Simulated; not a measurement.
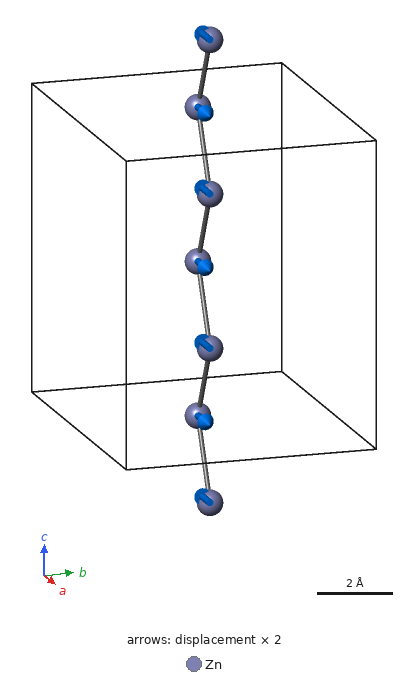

A relaxation of a wire of composition Zn. The starting structure is drawn; blue arrows show the displacements (the part carried along by the change of the cell is left out), 2 times their true length.

The picture is a ball-and-stick view of the 2 repeat of the cell, with the vacuum cut short, seen slightly off an axis.

Case: zigzag chain of atoms.

Theory: DFT PBE, scalar-relativistic, plane waves, PAW.

The input:
```yaml
crystal:
  lattice:
    - [10.1, 0.0, 0.0]
    - [0.0, 9.3, 0.0]
    - [0.0, 0.0, 4.2659830455]
  atoms:
    - { symbol: Zn, position: [0.4472031801, 0.5, 0.0], spin: 0.5 }
    - { symbol: Zn, position: [0.5527968199, 0.5, 0.5], spin: 0.5 }
basis:
  ecutwfc: 420
kpoints:
  mp_grid: { grid: [1, 1, 15] }
hamiltonian:
  xc: pbe
scf:
  occupations: { method: gaussian, width: 0.05 }
output:
  forces: true
  stress: true
  eigenvalues: true
  populations: true
  write_density: true
  write_potential: true
  elf: true
  volumetric_format: npy
magnetization:
  spin_polarized: true
relax:
  adjacent_minimum: "off"
  f_tol: 0.01
  max_steps: 45
  cell: { fix: [a, b, alpha, beta, gamma], stress_tol: 0.03 }
```

Command:
```bash
dft run input.yaml --threads 2 --pin off --max-ram 5120MiB --backend cpu --events-out ev --progress --plain --runs-dir out
```

Q: What happened in the run?

A: After 15 accepted moves (18 points after the start) the energy has fallen by 0.278 eV per cell of the calculation. Largest force component: 0.66 eV/Å at the start, 0.00055 eV/Å at the end. The line search rejected the trial step at point 12 of the run, counted from 0. At 2 points the geometry stayed and the basis and grid were re-selected for the new cell (energy shift of 19.1 meV per cell of the calculation at most each time). The largest moves relative to the structure's centre, 0.53 Å, are those of Zn1 and Zn2. Along the periodic axis the drawn cell goes c 8.532 → 10.189 Å (+19.4 %). Some distances before and after: Zn1–Zn2 2.385 → 2.547 Å. Among the angles between lasting bonds that change: Zn2–Zn1–Zn2 126.9° → 180.0°. The program noted that the starting moments weren't kept. The run may lie on a higher electronic state than the lowest, so the end point isn't shown to be the ground-state structure. The run took 2.8 min on 2 threads of AMD EPYC 7R43 64-Core Processor (Zen 3) (shared host), peak memory 0.75 GiB.

Limits of the set-up: the k-point mesh may be coarse for a cell with partly filled bands.
